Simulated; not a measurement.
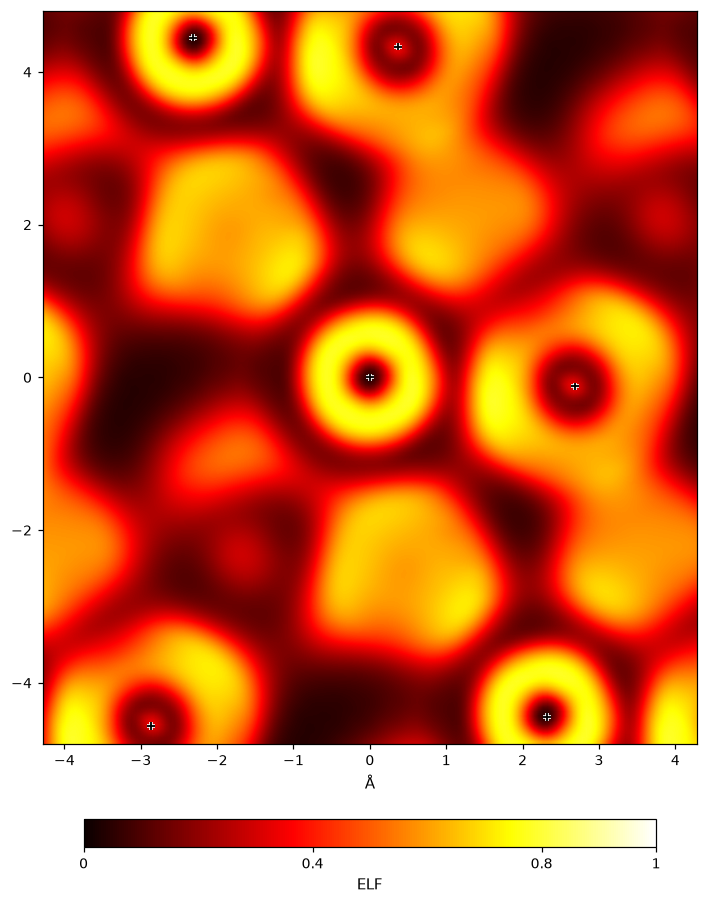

The electron localisation function on a plane through atoms (crosses mark nuclei in the plane).

Method: DFT PBE, scalar-relativistic, plane waves, PAW.

Candidates:
A. C (cell with a defect), a = 6.53 Å, b = 6.53 Å, c = 8.47 Å, α = 90.00°, β = 90.00°, γ = 120.00°. 
B. Zn15HS15 (cell charge +1, with a compensating background) (cell with a defect), a = 6.66 Å, b = 9.71 Å, c = 10.18 Å, α = 85.71°, β = 70.89°, γ = 76.78°. 
C. NbAs2, a = 9.43 Å, b = 3.41 Å, c = 7.87 Å, α = 90.00°, β = 119.40°, γ = 90.00°. Space group C2/m.

### Which candidate gave the map?

Candidate C: NbAs2 on the (110) plane of the conventional cell, which holds Nb and As. Nb–As (2.69 Å): the ELF is about 0.55 at the midpoint. Nb–As (2.69 Å): the ELF is about 0.55 at the midpoint.

Time and hardware: 3 timed runs behind this (inputs of 6 to 31 atoms) took 90 s to 4.6 min of wall time each, on 2 to 4 threads of various Intel Xeon processors. The hosts were shared with other jobs. The program was a development build.
